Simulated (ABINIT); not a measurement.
# Run report: CdS, effective mass calculation (part 3 of 3)

CdS (P6₃mc, 4 atoms in the cell); Kohn-Sham DFT of a periodic cell, PBE, PseudoDojo NC SR PBE v0.4.1 standard, no spin polarisation (ABINIT 10.8.3); cutoff 1387.78 eV, 5×5×3 k-mesh, fixed occupations. The structure derives from an entry of the Crystallography Open Database.

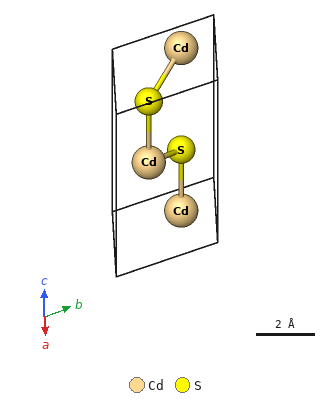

Figure 1. The input geometry (ball-and-stick view of the cell of the calculation, seen at an oblique angle).

What the program printed, continued:
```
     iter   2DEtotal(Ha)        deltaE(Ha) residm    vres2
-ETOT  1  -65.130378149080     -6.513E+01 2.553E-01 0.000E+00
 ETOT  2  -65.349567659889     -2.192E-01 3.976E-02 0.000E+00
 ETOT  3  -65.352534313638     -2.967E-03 8.030E-04 0.000E+00
 ETOT  4  -65.352594470921     -6.016E-05 1.932E-03 0.000E+00
 ETOT  5  -65.352595919921     -1.449E-06 5.576E-05 0.000E+00
 ETOT  6  -65.352595957050     -3.713E-08 1.457E-04 0.000E+00
 ETOT  7  -65.352595958030     -9.806E-10 4.196E-06 0.000E+00
 ETOT  8  -65.352595958057     -2.684E-11 2.703E-06 0.000E+00
 ETOT  9  -65.352595958058     -5.969E-13 3.441E-07 0.000E+00
 ETOT 10  -65.352595958058     -1.705E-13 1.940E-07 0.000E+00
 ETOT 11  -65.352595958058      9.948E-14 2.531E-08 0.000E+00
 ETOT 12  -65.352595958058      1.421E-14 1.410E-08 0.000E+00
 ETOT 13  -65.352595958058      2.274E-13 1.865E-09 0.000E+00
 ETOT 14  -65.352595958058      0.000E+00 1.032E-09 0.000E+00
 ETOT 15  -65.352595958058     -1.421E-14 1.376E-10 0.000E+00
 ETOT 16  -65.352595958058     -1.421E-14 7.590E-11 0.000E+00
 ETOT 17  -65.352595958058      0.000E+00 1.019E-11 0.000E+00
 ETOT 18  -65.352595958058      2.842E-14 5.600E-12 0.000E+00
 ETOT 19  -65.352595958058     -1.421E-14 7.554E-13 0.000E+00
 ETOT 20  -65.352595958058     -2.842E-14 4.143E-13 0.000E+00
 ETOT 21  -65.352595958058      4.263E-14 5.612E-14 0.000E+00
 ETOT 22  -65.352595958058      0.000E+00 3.072E-14 0.000E+00
 ETOT 23  -65.352595958058      1.421E-14 4.175E-15 0.000E+00
 ETOT 24  -65.352595958058     -1.421E-14 2.281E-15 0.000E+00
 ETOT 25  -65.352595958058      0.000E+00 3.111E-16 0.000E+00
 ETOT 26  -65.352595958058     -2.842E-14 1.697E-16 0.000E+00
 ETOT 27  -65.352595958058      1.421E-14 2.320E-17 0.000E+00
 ETOT 28  -65.352595958058     -1.421E-14 1.263E-17 0.000E+00
 ETOT 29  -65.352595958058      0.000E+00 1.731E-18 0.000E+00
 ETOT 30  -65.352595958058     -1.421E-14 9.418E-19 0.000E+00
 ETOT 31  -65.352595958058      2.842E-14 1.293E-19 0.000E+00
 ETOT 32  -65.352595958058     -1.421E-14 7.024E-20 0.000E+00
 ETOT 33  -65.352595958058      0.000E+00 9.983E-21 0.000E+00

 At SCF step   33   max residual=  9.98E-21 < tolwfr=  1.00E-20 =>converged.
================================================================================

 ----iterations are completed or convergence reached----

 Mean square residual over all n,k,spin=   54.533E-22; max=  99.834E-22
 dfpt_looppert : ek2=    8.9009812280E+01
          f-sum rule ratio=    1.4999585002E+00
 Expectation of eigenvalue derivatives (hartree) for nkpt=   1  k points:
  (in case of degenerate eigenvalues, averaged derivative)
 kpt#   1, nband= 32, wtk=  1.00000, kpt=  0.0000  0.0000  0.0000 (reduced coord)
   0.00000    0.00000    0.00000    0.00000    0.00000    0.00000   -0.00000   -0.00000
  -0.00000   -0.00000    0.00000    0.00000    0.00000    0.00000    0.00000    0.00000
   0.00000   -0.00000   -0.00000   -0.00000    0.00000    0.00000    0.00000    0.00000
  -0.00000   -0.00000   -0.00000    0.00000    0.00000    0.00000   -0.00000   -0.00196

 2DEtotal=   -0.6535259596E+02 Ha. Also 2DEtotal=   -0.177833473079E+04 eV
    (  non-var. 2DEtotal :   -6.5352595958E+01 Ha)

--------------------------------------------------------------------------------
 Perturbation wavevector (in red.coord.)   0.000000  0.000000  0.000000
 Perturbation : derivative vs k along direction   2
 The set of symmetries contains only one element for this perturbation.
 symkpt : not enough symmetry to change the number of k points.

--------------------------------------------------------------------------------

--------------------------------------------------------------------------------

 Initialisation of the first-order wave-functions :
  ireadwf=   0

--- !BeginCycle
iteration_state: {dtset: 3, }
solver: {iscf: -3, nstep: 200, nline: 4, wfoptalg: 0, }
tolerances: {tolwfr: 1.00E-20, }
...

     iter   2DEtotal(Ha)        deltaE(Ha) residm    vres2
-ETOT  1  -65.212848454587     -6.521E+01 1.821E-01 0.000E+00
 ETOT  2  -65.351489856525     -1.386E-01 2.206E-02 0.000E+00
 ETOT  3  -65.353276284436     -1.786E-03 1.248E-03 0.000E+00
 ETOT  4  -65.353310788833     -3.450E-05 1.325E-03 0.000E+00
 ETOT  5  -65.353311566876     -7.780E-07 9.589E-05 0.000E+00
 ETOT  6  -65.353311586013     -1.914E-08 1.295E-04 0.000E+00
 ETOT  7  -65.353311586502     -4.894E-10 9.508E-06 0.000E+00
 ETOT  8  -65.353311586515     -1.307E-11 1.325E-05 0.000E+00
 ETOT  9  -65.353311586515      7.105E-14 9.760E-07 0.000E+00
 ETOT 10  -65.353311586515     -1.137E-13 1.373E-06 0.000E+00
 ETOT 11  -65.353311586515     -1.705E-13 1.027E-07 0.000E+00
 ETOT 12  -65.353311586515      1.705E-13 1.342E-07 0.000E+00
 ETOT 13  -65.353311586515      5.684E-14 1.109E-08 0.000E+00
 ETOT 14  -65.353311586515      1.421E-14 1.240E-08 0.000E+00
 ETOT 15  -65.353311586515      2.842E-14 1.223E-09 0.000E+00
 ETOT 16  -65.353311586515      0.000E+00 1.330E-09 0.000E+00
 ETOT 17  -65.353311586515     -1.421E-14 1.326E-10 0.000E+00
 ETOT 18  -65.353311586515     -2.842E-14 1.433E-10 0.000E+00
 ETOT 19  -65.353311586515      2.842E-14 1.443E-11 0.000E+00
 ETOT 20  -65.353311586515     -2.842E-14 1.549E-11 0.000E+00
 ETOT 21  -65.353311586515      0.000E+00 1.575E-12 0.000E+00
 ETOT 22  -65.353311586515      1.421E-14 1.679E-12 0.000E+00
 ETOT 23  -65.353311586515     -1.421E-14 1.723E-13 0.000E+00
 ETOT 24  -65.353311586515      1.421E-14 1.824E-13 0.000E+00
 ETOT 25  -65.353311586515     -2.842E-14 1.889E-14 0.000E+00
 ETOT 26  -65.353311586515     -2.842E-14 1.985E-14 0.000E+00
 ETOT 27  -65.353311586515      2.842E-14 2.073E-15 0.000E+00
 ETOT 28  -65.353311586515      1.421E-14 2.165E-15 0.000E+00
 ETOT 29  -65.353311586515      0.000E+00 2.278E-16 0.000E+00
 ETOT 30  -65.353311586515     -4.263E-14 2.365E-16 0.000E+00
 ETOT 31  -65.353311586515      0.000E+00 2.506E-17 0.000E+00
 ETOT 32  -65.353311586515      1.421E-14 2.587E-17 0.000E+00
 ETOT 33  -65.353311586515      0.000E+00 2.759E-18 0.000E+00
 ETOT 34  -65.353311586515      2.842E-14 2.834E-18 0.000E+00
 ETOT 35  -65.353311586515     -4.263E-14 3.041E-19 0.000E+00
 ETOT 36  -65.353311586515      1.421E-14 3.109E-19 0.000E+00
 ETOT 37  -65.353311586515     -4.263E-14 3.356E-20 0.000E+00
 ETOT 38  -65.353311586515      2.842E-14 3.416E-20 0.000E+00
 ETOT 39  -65.353311586515      1.421E-14 9.849E-21 0.000E+00

 At SCF step   39   max residual=  9.85E-21 < tolwfr=  1.00E-20 =>converged.
================================================================================

 ----iterations are completed or convergence reached----

 Mean square residual over all n,k,spin=   53.968E-22; max=  98.494E-22
 dfpt_looppert : ek2=    8.9009812280E+01
          f-sum rule ratio=    1.4999825997E+00
 Expectation of eigenvalue derivatives (hartree) for nkpt=   1  k points:
  (in case of degenerate eigenvalues, averaged derivative)
 kpt#   1, nband= 32, wtk=  1.00000, kpt=  0.0000  0.0000  0.0000 (reduced coord)
   0.00000    0.00000   -0.00000   -0.00000   -0.00000   -0.00000    0.00000    0.00000
   0.00000   -0.00000    0.00000    0.00000    0.00000    0.00000    0.00000    0.00000
   0.00000   -0.00000   -0.00000   -0.00000   -0.00000    0.00000    0.00000    0.00000
  -0.00000   -0.00000   -0.00000    0.00000   -0.00000   -0.00000    0.00000    0.00099

 2DEtotal=   -0.6535331159E+02 Ha. Also 2DEtotal=   -0.177835420403E+04 eV
    (  non-var. 2DEtotal :   -6.5353311586E+01 Ha)

--------------------------------------------------------------------------------
 Perturbation wavevector (in red.coord.)   0.000000  0.000000  0.000000
 Perturbation : derivative vs k along direction   3
 The set of symmetries contains only one element for this perturbation.
 symkpt : not enough symmetry to change the number of k points.

--------------------------------------------------------------------------------

--------------------------------------------------------------------------------

 Initialisation of the first-order wave-functions :
  ireadwf=   0

--- !BeginCycle
iteration_state: {dtset: 3, }
solver: {iscf: -3, nstep: 200, nline: 4, wfoptalg: 0, }
tolerances: {tolwfr: 1.00E-20, }
...

     iter   2DEtotal(Ha)        deltaE(Ha) residm    vres2
-ETOT  1  -15.928683336125     -1.593E+01 4.967E-02 0.000E+00
 ETOT  2  -15.953101012595     -2.442E-02 6.625E-04 0.000E+00
 ETOT  3  -15.953296449915     -1.954E-04 9.391E-06 0.000E+00
 ETOT  4  -15.953298773828     -2.324E-06 2.679E-07 0.000E+00
 ETOT  5  -15.953298814475     -4.065E-08 4.631E-09 0.000E+00
 ETOT  6  -15.953298815403     -9.281E-10 1.378E-10 0.000E+00
 ETOT  7  -15.953298815427     -2.386E-11 2.660E-12 0.000E+00
 ETOT  8  -15.953298815428     -6.555E-13 7.779E-14 0.000E+00
 ETOT  9  -15.953298815428     -7.105E-15 3.473E-15 0.000E+00
 ETOT 10  -15.953298815428      0.000E+00 1.084E-16 0.000E+00
 ETOT 11  -15.953298815428     -6.395E-14 1.037E-17 0.000E+00
 ETOT 12  -15.953298815428     -1.243E-14 4.631E-19 0.000E+00
 ETOT 13  -15.953298815428      7.105E-15 7.976E-20 0.000E+00
 ETOT 14  -15.953298815428     -1.776E-15 2.464E-20 0.000E+00
 ETOT 15  -15.953298815428     -3.553E-15 9.267E-21 0.000E+00

 At SCF step   15   max residual=  9.27E-21 < tolwfr=  1.00E-20 =>converged.
================================================================================

 ----iterations are completed or convergence reached----

 Mean square residual over all n,k,spin=   51.218E-22; max=  92.669E-22
 dfpt_looppert : ek2=    2.5331578160E+01
          f-sum rule ratio=    1.2772177596E+00
 Expectation of eigenvalue derivatives (hartree) for nkpt=   1  k points:
  (in case of degenerate eigenvalues, averaged derivative)
 kpt#   1, nband= 32, wtk=  1.00000, kpt=  0.0000  0.0000  0.0000 (reduced coord)
   0.00000    0.00000   -0.00000   -0.00000    0.00000    0.00000    0.00000   -0.00000
  -0.00000    0.00000   -0.00000    0.00000    0.00000    0.00000    0.00000    0.00000
   0.00000    0.00000    0.00000    0.00000    0.00000   -0.00000   -0.00000   -0.00000
   0.00000    0.00000    0.00000    0.00000    0.00000    0.00000    0.00000   -0.00002

 2DEtotal=   -0.1595329882E+02 Ha. Also 2DEtotal=   -0.434111375964E+03 eV
    (  non-var. 2DEtotal :   -1.5953298815E+01 Ha)

 CALCULATION OF EFFECTIVE MASSES
 NOTE : Additional infos (eff. mass eigenvalues, eigenvectors and, if degenerate, average mass) are available in stdout.

 COMMENTS:
 - At k-point ( 0.000, 0.000, 0.000), bands    25 through    26
   are DEGENERATE (effective mass tensor is therefore not defined).
   See Section IIIB Eqs. (67)-(70) and Appendix E of PRB 93 205147 (2016).
 - Angular average effective mass for Frohlich model is to be averaged over degenerate bands. See later.
 - Associated theta integrals calculated with ntheta=    100 points.

 K-point ( 0.000, 0.000, 0.000) | band =    25
 Transport equivalent effective mass tensor:
             -0.1310455079             -0.0000042746              0.0000009614
             -0.0000042746             -0.1310365118             -0.0000182054
              0.0000009614             -0.0000182054             -1.6551161227
 Transport equivalent effective mass tensor eigenvalues:
             -1.6551161229             -0.1310472150             -0.1310348044
 Angular average effective mass 1/(<1/m>)=  -0.1890766042
 Angular average effective mass for Frohlich model (<m**0.5>)**2=  -0.2351899536
 Effective masses along directions: (cart. coord. / red. coord. -> eff. mass)
    1:   1.000000  0.000000  0.000000 /   0.894427 -0.447214  0.000000 ->  -0.1310473057
    2:   0.000000  1.000000  0.000000 /   0.000000  1.000000  0.000000 ->  -0.1310383112
    3:   0.000000  0.000000  1.000000 /   0.000000  0.000000  1.000000 ->  -1.6551160576
    4:   0.707107  0.707107  0.000000 /   0.939071  0.343724  0.000000 ->  -0.1310434852
    5:   0.577350  0.577350  0.577350 /   0.515073  0.188530  0.836156 ->  -0.1890810275

 K-point ( 0.000, 0.000, 0.000) | band =    26
 Transport equivalent effective mass tensor:
             -1.6710799504             -0.0000564713              0.0000121975
             -0.0000564713             -1.6715564202             -0.0002321789
              0.0000121975             -0.0002321789             -1.6551167379
 Transport equivalent effective mass tensor eigenvalues:
             -1.6715662157             -1.6710734440             -1.6551134489
 Angular average effective mass 1/(<1/m>)=  -1.6658820961
 Angular average effective mass for Frohlich model (<m**0.5>)**2=  -1.6658926948
 Effective masses along directions: (cart. coord. / red. coord. -> eff. mass)
    1:   1.000000  0.000000  0.000000 /   0.894427 -0.447214  0.000000 ->  -1.6707870231
    2:   0.000000  1.000000  0.000000 /   0.000000  1.000000  0.000000 ->  -1.6712633787
    3:   0.000000  0.000000  1.000000 /   0.000000  0.000000  1.000000 ->  -1.6551161897
    4:   0.707107  0.707107  0.000000 /   0.939071  0.343724  0.000000 ->  -1.6716668813
    5:   0.577350  0.577350  0.577350 /   0.515073  0.188530  0.836156 ->  -1.6663309981

 Angular average effective mass for Frohlich model, averaged over degenerate bands.
 Value of     (<<m**0.5>>)**2 =     7.882408E-01
 Absolute Value of <<m**0.5>> =     8.878293E-01

 K-point ( 0.000, 0.000, 0.000) | band =    27
 Effective mass tensor:
              0.1317784236             -0.0000000000              0.0000000000
             -0.0000000000              0.1317784236             -0.0000000000
              0.0000000000             -0.0000000000              0.1226899917
 Effective mass tensor eigenvalues:
              0.1226899917              0.1317784236              0.1317784236
 Angular average effective mass 1/(<1/m>)=   0.1286029430
 Angular average effective mass for Frohlich model (<m**0.5>)**2=   0.1286472700
 Effective masses along directions: (cart. coord. / red. coord. -> eff. mass)
    1:   1.000000  0.000000  0.000000 /   0.894427 -0.447214  0.000000 ->   0.1317784236
    2:   0.000000  1.000000  0.000000 /   0.000000  1.000000  0.000000 ->   0.1317784236
    3:   0.000000  0.000000  1.000000 /   0.000000  0.000000  1.000000 ->   0.1226899917
    4:   0.707107  0.707107  0.000000 /   0.939071  0.343724  0.000000 ->   0.1317784236
    5:   0.577350  0.577350  0.577350 /   0.515073  0.188530  0.836156 ->   0.1286029430

 END OF EFFECTIVE MASSES SECTION

================================================================================

 ---- first-order wavefunction calculations are completed ----

 Total localisation tensor (bohr^2) in cartesian coordinates
  WARNING : still subject to testing - especially symmetries.
      direction              matrix element
   alpha     beta       real part   imaginary part
     1        1       6.9278898332   -0.0000000000
     1        2      -2.3999083584   -0.0000000000
     1        3       0.0000000000    0.0000000000
     2        1      -2.3999083584   -0.0000000000
     2        2       4.1567632102    0.0000000000
     2        3       0.0000000000    0.0000000000
     3        1       0.0000000000    0.0000000000
     3        2       0.0000000000    0.0000000000
     3        3       3.6183802661   -0.0000000000

 respfn : d/dk was computed, but no 2DTE, so no DDB output.

== END DATASET(S) ==============================================================
================================================================================

 -outvars: echo values of variables after computation  --------
            acell      1.0000000000E+00  1.0000000000E+00  1.0000000000E+00 Bohr
           etotal1    -3.7283623952E+02
           etotal3    -1.5953298815E+01
            fcart1    -5.1501921294E-29  2.9734648123E-29 -1.2696847647E-03
                       1.7167307098E-29 -1.6849633936E-28 -1.2696847647E-03
                       1.7167307098E-29  6.9380845620E-29  1.2696847647E-03
                       1.7167307098E-29  6.9380845620E-29  1.2696847647E-03
            rprim      7.8423634172E+00  0.0000000000E+00  0.0000000000E+00
                      -3.9211817086E+00  6.7916859450E+00  0.0000000000E+00
                       0.0000000000E+00  0.0000000000E+00  1.2731084902E+01
           strten1    -6.4471839206E-05 -6.4471839196E-05 -8.4522690540E-05
                       0.0000000000E+00  0.0000000000E+00  0.0000000000E+00
           xangst      2.0749999986E+00  1.1980018078E+00  3.3684999977E+00
                      -8.1421037665E-17  2.3960036155E+00  0.0000000000E+00
                       2.0749999986E+00  1.1980018078E+00  5.8948749960E+00
                      -8.1421037665E-17  2.3960036155E+00  2.5263749983E+00
             xred      6.6666666667E-01  3.3333333333E-01  5.0000000000E-01
                       3.3333333333E-01  6.6666666667E-01  0.0000000000E+00
                       6.6666666667E-01  3.3333333333E-01  8.7500000000E-01
                       3.3333333333E-01  6.6666666667E-01  3.7500000000E-01
 Calculation completed.
```

This output came from the following input.

The input:
```
ndtset 3

pp_dirpath "./"
pseudos "Cd.upf, S.upf"

acell 3*1.0
rprim
     7.8423634172     0.0000000000     0.0000000000
    -3.9211817086     6.7916859450     0.0000000000
     0.0000000000     0.0000000000    12.7310849016
ntypat 2
znucl 48 16
natom 4
typat 1 1 2 2
xred
            2/3            1/3            1/2
            1/3            2/3            0.0
            2/3            1/3            7/8
            1/3            2/3            3/8

ecut 51.0

ixc 11

occopt 1

nstep 80
diemac 6.0

iomode 3
prteig 0
prtebands 0

kptopt1 1
ngkpt1 5 5 3
nshiftk1 1
shiftk1 0.0 0.0 0.0
nband1 26
tolvrs1 1.0e-14
prtden1 1
prtwf1 0

kptopt2 0
nkpt2 1
kpt2
  0.0 0.0 0.0
istwfk2 1*1
nband2 32
getden2 1
kptopt3 0
nkpt3 1
kpt3
  0.0 0.0 0.0
istwfk3 1*1
nband3 32
getden3 1

iscf2 -2
nbdbuf2 2
tolwfr2 1.0e-20
nstep2 200

iscf3 -3
getwfk3 2
rfelfd3 2
rfdir3 1 1 1
nqpt3 1
qpt3 0.0 0.0 0.0
tolwfr3 1.0e-20
nbdbuf3 2
nstep3 200
efmas3 1
efmas_bands3 25 27
efmas_calc_dirs3 1
efmas_n_dirs3 5
efmas_dirs3
  1 0 0
  0 1 0
  0 0 1
  1 1 0
  1 1 1
efmas_ntheta3 100
prtwf3 0
prtden3 0
prtpot3 0
```

Command:
```bash
abinit run.abi > log 2>&1
```

Key numbers:

| quantity | value |
| --- | --- |
| outcome | converged |
| space group (tolerance 0.01 Å) | P6₃mc (186) |
| electrons treated | 52 |
| free energy | −10145.3909 eV |
| Fermi energy | 4.221 eV |
| pressure | 2.09 GPa |
| largest force (length of the vector) | 0.065 eV/Å |
| hardware | 1 thread of Arm Neoverse V1, 24 GiB of memory available, shared host |
| wall time | 9.1 min |
| peak memory | 0.74 GiB |
